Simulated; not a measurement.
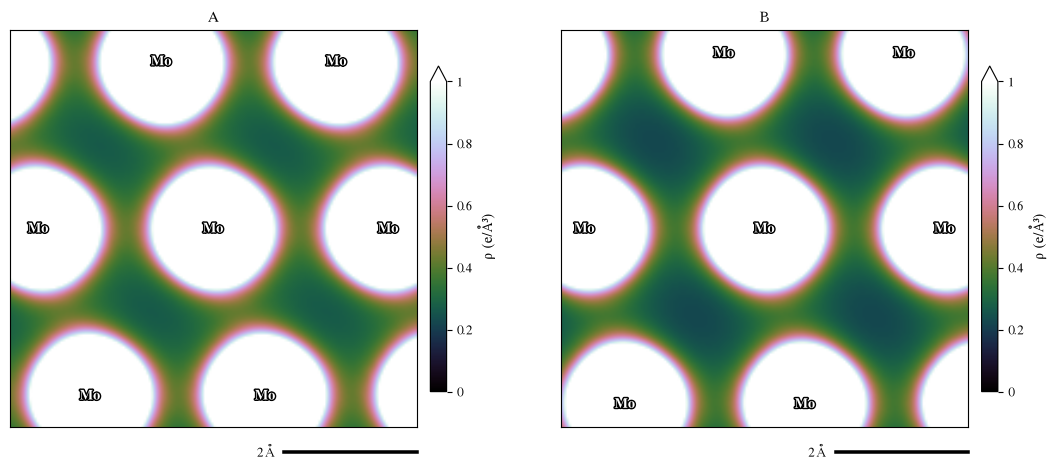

Mo. The valence pseudo-density of two cells that differ in size and shape, on the (001) plane of each (indices in the axes of the calculation cell), at one length scale and on one colour scale; one has 14.3 and the other 15.4 Å³ an atom.

Space group I4/mmm; computed without spin polarisation.

These are results of DFT PBE, scalar-relativistic, plane waves, PAW, not measurements.

Which panel shows the smaller cell, and what does the compression change?

Panel A is the smaller cell, by 7 % in volume. From the larger cell to the smaller, the shortest Mo–Mo contact goes from 2.73 to 2.65 Å, and the density at its midpoint from 0.38 to 0.42 e/Å³; the pressure goes from 8 to 32 GPa.

Run times: of two timed runs behind this (PBE single point), the shorter took 19 s of wall time and the longer 20 s, on one thread of Intel Xeon at 2.5 GHz (Skylake/Cascade Lake). The hosts were shared with other jobs. The program was a development build.
